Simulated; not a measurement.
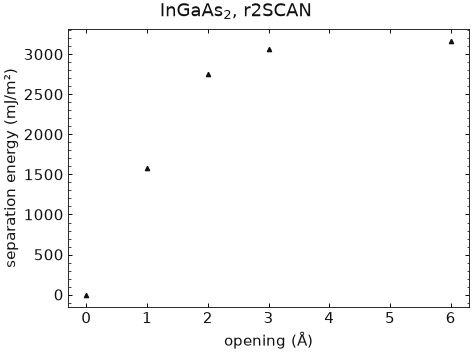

Plotted: separation energy against opening for InGaAs₂, space group P-4m2 (No. 115).

The given structure:
```
CELL_PARAMETERS angstrom
-4.15328 0.00000 0.00000
0.00000 -4.15328 0.00000
0.00000 0.00000 11.84461
ATOMIC_POSITIONS crystal
In 0.00000 0.00000 0.06745
In 0.00000 0.00000 0.56745
Ga 0.50000 0.50000 0.81745
Ga 0.50000 0.50000 0.31745
As 0.50000 0.00000 0.20239
As 0.50000 0.00000 0.70239
As 0.00000 0.50000 0.93251
As 0.00000 0.50000 0.43251
```

Computed with an electronic-structure code: rigid opening of a crystal across a plane by lengthening cell vector c along the normal, one cut a cell, unrelaxed, by plane-wave density functional theory with PAW datasets, free energies less that of the undisturbed cell; scalar-relativistic. Level: r2SCAN, no spin polarisation.

- wave cutoff: 500 eV
- k mesh: 8×8×3
- occupations: Gaussian
- smearing width: 0.03 eV
- k shift: (0, 0, 0) (mesh steps)
- start: relaxed
- height of the cut: 0 (fraction of cell vector c)

The point at opening 0.5 Å is left out of the plot. What does the calculation give there?

```csv
opening (Å),separation energy (mJ/m²)
0.5,554.6
```

Caveats: narrow smearing for a metal; odd k mesh can miss points on the zone edge.

Cost: 6 of the runs behind this (r2SCAN single point; inputs of 8 atoms) took 28 to 90 s of wall time each (median 52 s), on 2 threads of Intel Xeon Platinum 8488C (Sapphire Rapids). Launch command: `dft run input.yaml --threads 2 --pin off --max-ram 5120MiB --backend cpu --events-out ev --progress --plain --runs-dir out`. The hosts were shared with other jobs. The program was a development build.
